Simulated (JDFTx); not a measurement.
# NbRu (Pm-3m) in JDFTx: equation of state

How stiff is NbRu in PBEsol, and what volume does it want? The cell is scaled to several volumes.

Program: JDFTx 1.7.0 (patched build). These are calculated values, not measurements. Logs are shortened: lines on timing, memory, paths and dates and some standing lists are left out, and cuts for length are marked. The log counts tension as positive stress, the text compression.

## (1) The structure

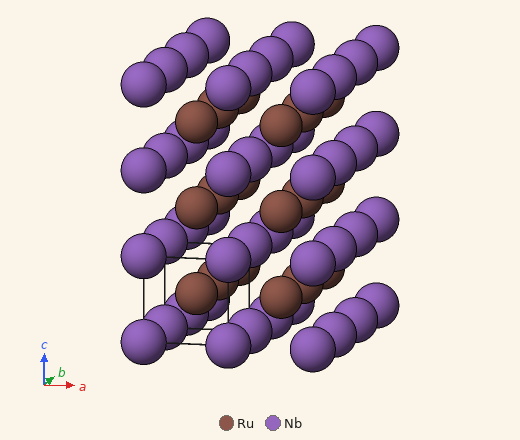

The structure, seen slightly off an axis (ruthenium brown, niobium purple).

## (2) Equation of state, PBEsol, 15.17 Å³/atom (volume scaled by 0.94)

NbRu.in

```
lattice \
    5.8940598838     0.0000000000     0.0000000000 \
    0.0000000000     5.8940598838     0.0000000000 \
    0.0000000000     0.0000000000     5.8940598838
coords-type Lattice
ion Ru     0.5000000000     0.5000000000     0.5000000000 1
ion Nb     0.0000000000     0.0000000000     0.0000000000 1

ion-species pseudo/Ru.upf
ion-species pseudo/Nb.upf
elec-cutoff 42 336
elec-ex-corr gga-PBEsol
kpoint-folding 8 8 8
elec-smearing Fermi 0.0018374661
elec-n-bands 21
electronic-SCF nIterations 100 energyDiffThreshold 1e-09
electronic-minimize nIterations 30 energyDiffThreshold 1e-7
forces-output-coords Cartesian

dump-name run.$VAR
dump End Ecomponents EigStats BandEigs Kpoints Forces Stress
```

Potentials or basis: PseudoDojo-SR-PBEsol-0.4.1-standard with smoothed tails.

On the command line:

```console
> jdftx -c 1 -i NbRu.in -o NbRu.out
```

The program printed:

```text
*************** JDFTx 1.7.0 (patched build) ***************

Input parsed successfully to the following command list (including defaults):
[... the input with its defaults ...]

---------- Setting up symmetries ----------

Found 48 point-group symmetries of the bravais lattice
Found 48 space-group symmetries with basis
Applied RMS atom displacement 0 bohrs to make symmetries exact.

---------- Initializing the Grid ----------
R =
[      5.89406            0            0  ]
[            0      5.89406            0  ]
[            0            0      5.89406  ]
unit cell volume = 204.759
G =
[    1.06602          0          0  ]
[          0    1.06602          0  ]
[          0          0    1.06602  ]
Minimum fftbox size, Smin = [  52  52  52  ]
Chosen fftbox size, S = [  54  54  54  ]

---------- Initializing tighter grid for wavefunction operations ----------
R =
[      5.89406            0            0  ]
[            0      5.89406            0  ]
[            0            0      5.89406  ]
unit cell volume = 204.759
G =
[    1.06602          0          0  ]
[          0    1.06602          0  ]
[          0          0    1.06602  ]
Minimum fftbox size, Smin = [  36  36  36  ]
Chosen fftbox size, S = [  36  36  36  ]

---------- Exchange Correlation functional ----------
Initalized PBEsol GGA exchange.
Initalized PBEsol GGA correlation.

---------- Setting up pseudopotentials ----------
Width of ionic core gaussian charges (only for fluid interactions / plotting) set to 0

Reading pseudopotential file 'pseudo/Ru.upf':
  'Ru' pseudopotential, 'PBESOL' functional
  Generated using ONCVPSP code by D. R. Hamann
  16 valence electrons, 4 orbitals, 6 projectors, 1001 radial grid points, with lMax = 2
    4S    l: 0   occupation:  2.0   eigenvalue: -2.804534
    4P    l: 1   occupation:  6.0   eigenvalue: -1.704433
    4D    l: 2   occupation:  7.0   eigenvalue: -0.191717
    5S    l: 0   occupation:  1.0   eigenvalue: -0.156874
  Core radius for overlap checks: 1.34 bohrs.

Reading pseudopotential file 'pseudo/Nb.upf':
  'Nb' pseudopotential, 'PBESOL' functional
  Generated using ONCVPSP code by D. R. Hamann
  13 valence electrons, 4 orbitals, 6 projectors, 1001 radial grid points, with lMax = 2
    4S    l: 0   occupation:  2.0   eigenvalue: -2.144371
    4P    l: 1   occupation:  6.0   eigenvalue: -1.267571
    4D    l: 2   occupation:  4.0   eigenvalue: -0.112300
    5S    l: 0   occupation:  1.0   eigenvalue: -0.147497
  Core radius for overlap checks: 1.37 bohrs.

Initialized 2 species with 2 total atoms.

Folded 1 k-points by 8x8x8 to 512 k-points.

---------- Setting up k-points, bands, fillings ----------
Reduced to 35 k-points under symmetry.
Computing the number of bands and number of electrons
Calculating initial fillings.
nElectrons:  29.000000   nBands: 21   nStates: 35

----- Setting up reduced wavefunction bases (one per k-point) -----
average nbasis = 2662.736 , ideal nbasis = 2662.022

---------- Setting up ewald sum ----------
Optimum gaussian width for ewald sums = 2.094850 bohr.
Real space sum over 1331 unit cells with max indices [  5  5  5  ]
Reciprocal space sum over 2197 terms with max indices [  6  6  6  ]

---------- Allocating electronic variables ----------
Initializing wave functions:  linear combination of atomic orbitals
Note: number of bands (21) exceeds available atomic orbitals (20)
Ru pseudo-atom occupations:   s ( 2 0 )  p ( 6 )  d ( 8 )
Nb pseudo-atom occupations:   s ( 2 2 )  p ( 6 )  d ( 3 )
	FillingsUpdate:  mu: +1.083129073  nElectrons: 29.000000
LCAOMinimize: Iter:   0  F: -147.9404971505094011  |grad|_K:  4.779e-02  alpha:  1.000e+00
	FillingsUpdate:  mu: +1.087897215  nElectrons: 29.000000
LCAOMinimize: Iter:   1  F: -149.9556800543845156  |grad|_K:  1.569e-02  alpha:  5.061e-01  linmin:  1.331e-01  cgtest: -2.996e+00
LCAOMinimize: 	Bad step direction: g.d > 0.
[... 31 lines of inner loops ...]
LCAOMinimize: 	Predicted alpha/alphaT>3.000000, increasing alphaT to 3.366711e-01.
	FillingsUpdate:  mu: +0.840105095  nElectrons: 29.000000
LCAOMinimize: Iter:  12  F: -152.6862282976850906  |grad|_K:  1.496e-06  alpha:  8.569e-01  linmin: -2.602e-04  cgtest:  3.458e-03
LCAOMinimize: Converged (|Delta F|<1.000000e-06 for 2 iters).

-------- Electronic minimization -----------
Will mix electronic density at each iteration.
	FillingsUpdate:  mu: +0.840105095  nElectrons: 29.000000
	FillingsUpdate:  mu: +0.832548809  nElectrons: 29.000000
SCF: Cycle:  0   F: -152.736979075199713   dF: -5.075e-02   |Residual|: 1.462e-01   |deigs|: 9.154e-02
	FillingsUpdate:  mu: +0.810267086  nElectrons: 29.000000
SCF: Cycle:  1   F: -152.670922678599595   dF: +6.606e-02   |Residual|: 1.647e-01   |deigs|: 3.029e-02
	FillingsUpdate:  mu: +0.818692901  nElectrons: 29.000000
SCF: Cycle:  2   F: -152.760768630864789   dF: -8.985e-02   |Residual|: 6.056e-02   |deigs|: 2.006e-02
	FillingsUpdate:  mu: +0.812897989  nElectrons: 29.000000
SCF: Cycle:  3   F: -152.768743388967380   dF: -7.975e-03   |Residual|: 9.289e-03   |deigs|: 7.553e-03
	FillingsUpdate:  mu: +0.813646442  nElectrons: 29.000000
SCF: Cycle:  4   F: -152.768772263380299   dF: -2.887e-05   |Residual|: 4.638e-03   |deigs|: 1.155e-03
	FillingsUpdate:  mu: +0.813352252  nElectrons: 29.000000
SCF: Cycle:  5   F: -152.768832834213725   dF: -6.057e-05   |Residual|: 5.406e-04   |deigs|: 4.179e-04
	FillingsUpdate:  mu: +0.813215978  nElectrons: 29.000000
SCF: Cycle:  6   F: -152.768831995422261   dF: +8.388e-07   |Residual|: 8.237e-04   |deigs|: 1.859e-04
	FillingsUpdate:  mu: +0.813307607  nElectrons: 29.000000
SCF: Cycle:  7   F: -152.768833411844497   dF: -1.416e-06   |Residual|: 8.913e-05   |deigs|: 1.213e-04
	FillingsUpdate:  mu: +0.813307469  nElectrons: 29.000000
SCF: Cycle:  8   F: -152.768833429017633   dF: -1.717e-08   |Residual|: 5.702e-05   |deigs|: 2.692e-06
	FillingsUpdate:  mu: +0.813302985  nElectrons: 29.000000
SCF: Cycle:  9   F: -152.768833437948217   dF: -8.931e-09   |Residual|: 3.213e-05   |deigs|: 7.322e-06
	FillingsUpdate:  mu: +0.813304285  nElectrons: 29.000000
SCF: Cycle: 10   F: -152.768833441224473   dF: -3.276e-09   |Residual|: 8.502e-06   |deigs|: 2.262e-06
	FillingsUpdate:  mu: +0.813304157  nElectrons: 29.000000
SCF: Cycle: 11   F: -152.768833441529409   dF: -3.049e-10   |Residual|: 2.985e-06   |deigs|: 1.004e-06
	FillingsUpdate:  mu: +0.813303786  nElectrons: 29.000000
SCF: Cycle: 12   F: -152.768833441586935   dF: -5.753e-11   |Residual|: 1.269e-06   |deigs|: 9.584e-07
SCF: Converged (|Delta E|<1.000000e-09 for 2 iters).

Setting wave functions to eigenvectors of Hamiltonian

# Stress tensor in Cartesian coordinates [Eh/a0^3]:
[  -0.00019023            0            0  ]
[            0  -0.00019023            0  ]
[            0            0  -0.00019023  ]

# Ionic positions in lattice coordinates:
ion Ru   0.500000000000000   0.500000000000000   0.500000000000000 1
ion Nb   0.000000000000000   0.000000000000000   0.000000000000000 1

# Forces in Cartesian coordinates:
force Ru  -0.000000000000000  -0.000000000000000  -0.000000000000000 1
force Nb  -0.000000000000000   0.000000000000000  -0.000000000000000 1

# Energy components:
   Eewald =     -130.5939219028092566
       EH =       22.6240966572160680
     Eloc =      -91.5600160208236105
      Enl =       15.4494161055275505
      Exc =      -30.0071808083812144
 Exc_core =       10.5176944040618618
       KE =       50.8021617307136850
-------------------------------------
     Etot =     -152.7677498344948788
       TS =        0.0010836070920559
-------------------------------------
        F =     -152.7688334415869349

IonicMinimize: Iter:   0  F: -152.768833441586935  |grad|_K:       -nan
IonicMinimize: None of the convergence criteria satisfied after 0 iterations.

#--- Lowdin population analysis ---
# oxidation-state Ru +0.041
# oxidation-state Nb +0.107

Dumping 'run.eigStats' ...
	eMin: -1.874257 at state 0 ( [ +0.000000 +0.000000 +0.000000 ] spin 0 )
	HOMO: +0.812603 at state 13 ( [ +0.000000 +0.375000 +0.500000 ] spin 0 )
	mu  : +0.813304
	LUMO: +0.813623 at state 21 ( [ +0.125000 +0.250000 +0.500000 ] spin 0 )
	eMax: +1.383961 at state 3 ( [ +0.000000 +0.000000 +0.375000 ] spin 0 )
	HOMO-LUMO gap: +0.001020
	Optical gap  : +0.002195 at state 13 ( [ +0.000000 +0.375000 +0.500000 ] spin 0 )
Done!
```

Wall time 43 s (1 thread of Intel Xeon 6975P-C (Granite Rapids), shared host); peak memory 0.13 GiB.

Results:

- Free energy: -4157.0517 eV
- Pressure: 5.6 GPa
- Band gap on the k mesh: none (metal or under the smearing width)

## (3) Equation of state, PBEsol, 15.49 Å³/atom (volume scaled by 0.96)

NbRu.in: that of step 2 with these lines changed.

```diff
@@ -1,5 +1,5 @@
 lattice \
-    5.8940598838     0.0000000000     0.0000000000 \
-    0.0000000000     5.8940598838     0.0000000000 \
-    0.0000000000     0.0000000000     5.8940598838
+    5.9355687153     0.0000000000     0.0000000000 \
+    0.0000000000     5.9355687153     0.0000000000 \
+    0.0000000000     0.0000000000     5.9355687153
 coords-type Lattice
@@ -20,2 +20,2 @@
 dump-name run.$VAR
-dump End Ecomponents EigStats BandEigs Kpoints Forces Stress
+dump End Ecomponents EigStats BandEigs Kpoints Forces Stress ElecDensity Dtot KEdensity
```

Potentials or basis: PseudoDojo-SR-PBEsol-0.4.1-standard with smoothed tails.

On the command line:

```console
> jdftx -c 1 -i NbRu.in -o NbRu.out
```

Run time: 48 s. Hardware: 1 thread of Intel Xeon 6975P-C (Granite Rapids), shared host; peak memory 0.14 GiB.

The run converged. Its results:

- Free energy: -4157.0631 eV
- Pressure: 0.1 GPa
- Band gap on the k mesh: none (metal or under the smearing width)

## (4) Equation of state, PBEsol, 15.82 Å³/atom (volume scaled by 0.98)

NbRu.in: that of step 3 with these lines changed.

```diff
@@ -1,5 +1,5 @@
 lattice \
-    5.9355687153     0.0000000000     0.0000000000 \
-    0.0000000000     5.9355687153     0.0000000000 \
-    0.0000000000     0.0000000000     5.9355687153
+    5.9765049655     0.0000000000     0.0000000000 \
+    0.0000000000     5.9765049655     0.0000000000 \
+    0.0000000000     0.0000000000     5.9765049655
 coords-type Lattice
```

On the command line:

```console
> jdftx -c 1 -i NbRu.in -o NbRu.out
```

Wall time 48 s (1 thread of Intel Xeon 6975P-C (Granite Rapids), shared host); peak memory 0.14 GiB.

Results (log left out):

- Free energy: -4157.0533 eV
- Pressure: -4.9 GPa
- Band gap on the k mesh: none (metal or under the smearing width)

## (5) Equation of state, PBEsol, 16.14 Å³/atom

NbRu.in: that of step 4 with these lines changed.

```diff
@@ -1,5 +1,5 @@
 lattice \
-    5.9765049655     0.0000000000     0.0000000000 \
-    0.0000000000     5.9765049655     0.0000000000 \
-    0.0000000000     0.0000000000     5.9765049655
+    6.0168879808     0.0000000000     0.0000000000 \
+    0.0000000000     6.0168879808     0.0000000000 \
+    0.0000000000     0.0000000000     6.0168879808
 coords-type Lattice
```

On the command line:

```console
> jdftx -c 1 -i NbRu.in -o NbRu.out
```

Wall time 48 s (1 thread of Intel Xeon 6975P-C (Granite Rapids), shared host); peak memory 0.14 GiB.

The run converged. Its results:

| Quantity | Value |
| --- | --- |
| Free energy | -4157.0244 eV |
| Pressure | -9.4 GPa |
| Band gap on the k mesh | none (metal or under the smearing width) |

## (6) Equation of state, PBEsol, 16.46 Å³/atom (volume scaled by 1.02)

NbRu.in: that of step 5 with these lines changed.

```diff
@@ -1,5 +1,5 @@
 lattice \
-    6.0168879808     0.0000000000     0.0000000000 \
-    0.0000000000     6.0168879808     0.0000000000 \
-    0.0000000000     0.0000000000     6.0168879808
+    6.0567360823     0.0000000000     0.0000000000 \
+    0.0000000000     6.0567360823     0.0000000000 \
+    0.0000000000     0.0000000000     6.0567360823
 coords-type Lattice
```

Potentials or basis: PseudoDojo-SR-PBEsol-0.4.1-standard with smoothed tails.

On the command line:

```console
> jdftx -c 1 -i NbRu.in -o NbRu.out
```

It took 47 s on 1 thread of Intel Xeon 6975P-C (Granite Rapids), shared host; peak memory 0.14 GiB.

The run converged. Its results:

```
Free energy            : -4156.9786 eV
Pressure               : -13.4 GPa
Band gap on the k mesh : none (metal or under the smearing width)
```

## (7) Equation of state, PBEsol, 16.79 Å³/atom (volume scaled by 1.04)

NbRu.in: that of step 6 with these lines changed.

```diff
@@ -1,5 +1,5 @@
 lattice \
-    6.0567360823     0.0000000000     0.0000000000 \
-    0.0000000000     6.0567360823     0.0000000000 \
-    0.0000000000     0.0000000000     6.0567360823
+    6.0960666396     0.0000000000     0.0000000000 \
+    0.0000000000     6.0960666396     0.0000000000 \
+    0.0000000000     0.0000000000     6.0960666396
 coords-type Lattice
```

On the command line:

```console
> jdftx -c 1 -i NbRu.in -o NbRu.out
```

It took 50 s on 1 thread of Intel Xeon 6975P-C (Granite Rapids), shared host; peak memory 0.15 GiB.

It converged, with:

* Free energy: -4156.9175 eV
* Pressure: -16.9 GPa
* Band gap on the k mesh: none (metal or under the smearing width)

## (8) Equation of state, PBEsol, 17.11 Å³/atom (volume scaled by 1.06)

NbRu.in: that of step 7 with these lines changed.

```diff
@@ -1,5 +1,5 @@
 lattice \
-    6.0960666396     0.0000000000     0.0000000000 \
-    0.0000000000     6.0960666396     0.0000000000 \
-    0.0000000000     0.0000000000     6.0960666396
+    6.1348961363     0.0000000000     0.0000000000 \
+    0.0000000000     6.1348961363     0.0000000000 \
+    0.0000000000     0.0000000000     6.1348961363
 coords-type Lattice
```

On the command line:

```console
> jdftx -c 1 -i NbRu.in -o NbRu.out
```

Wall time 49 s (1 thread of Intel Xeon 6975P-C (Granite Rapids), shared host); peak memory 0.15 GiB.

The run converged. Its results:

| Property | Result |
| --- | --- |
| Free energy | -4156.8428 eV |
| Pressure | -20.1 GPa |
| Band gap on the k mesh | none (metal or under the smearing width) |

## (9) Equation of state, PBEsol

Potentials or basis: PseudoDojo-SR-PBEsol-0.4.1-standard with smoothed tails.

This step only gathers the single runs of the series.

What came out:

```
Equilibrium volume                      : 15.50 Å³/atom
Bulk modulus                            : 252 GPa
Pressure derivative of the bulk modulus : 4.3
```

Energy against volume, from the lowest point:
| volume (Å³/atom) | energy (meV/atom) |
| --- | --- |
| 15.171 | 5.67 |
| 15.494 | 0.00 |
| 15.817 | 4.91 |
| 16.139 | 19.31 |
| 16.462 | 42.23 |
| 16.785 | 72.77 |
| 17.108 | 110.11 |

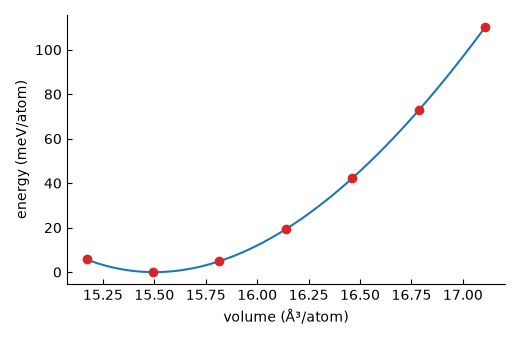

E(V) and its fit.
